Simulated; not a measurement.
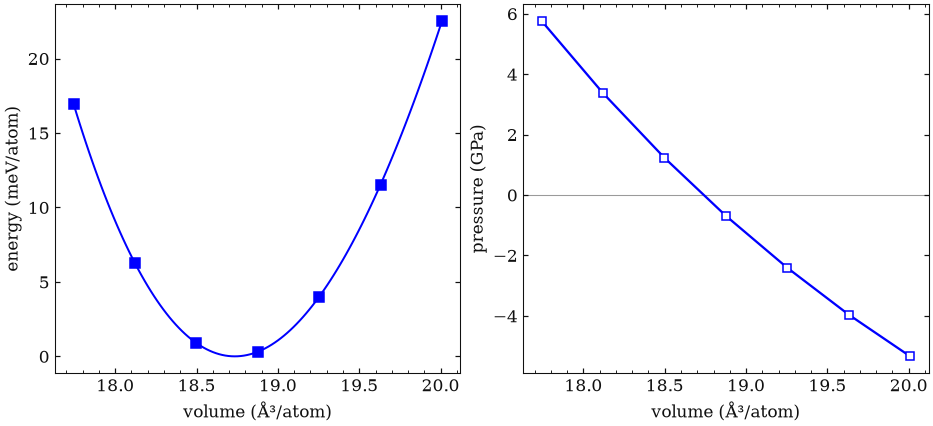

Plotted: energy and pressure against volume for ZnSiP₂, space group I-42d (No. 122).

Cell as given: a = 6.465 Å, b = 6.465 Å, c = 6.465 Å, α = 130.88°, β = 130.88°, γ = 72.00°; 8 atoms.

How it was computed, with an electronic-structure code: plane-wave DFT, no spin polarisation; energies at scaled volumes of the given cell, shape and fractions fixed, counted from the fit's minimum, third-order Birch-Murnaghan fit. Level: PBEsol.

k mesh 7×7×7; occupations Fermi–Dirac; smearing width 0.05 eV; potentials built-in PAW; wave cutoff 420 eV; density cutoff 1680 eV.

What equilibrium volume and bulk modulus follow from the curve?

A third-order Birch–Murnaghan fit gives V0 = 18.73 Å³/atom, B0 = 93.9 GPa and B′ = 4.4.

Read off the course of the pressure.

It falls from 5.76 GPa at volume 17.74 Å³/atom to −5.34 GPa at 20.01 Å³/atom, and changes sign near 18.74 Å³/atom.

Limits of the calculation: the atomic fractions, and in a volume scan the shape, are frozen while scaling, which makes layered, chain and framework solids too stiff.

The computed values:

```csv
volume (Å³/atom),energy (meV/atom),pressure (GPa)
17.74,16.98,5.76
18.12,6.27,3.37
18.50,0.90,1.23
18.88,0.30,-0.69
19.25,4.00,-2.41
19.63,11.54,-3.96
20.01,22.52,-5.34
```

Timing: the PBEsol equation of state behind this (8 atoms in its input) took 21 s on 4 threads of Intel Xeon 6975P-C (Granite Rapids). The host was shared, and the program was a development build.
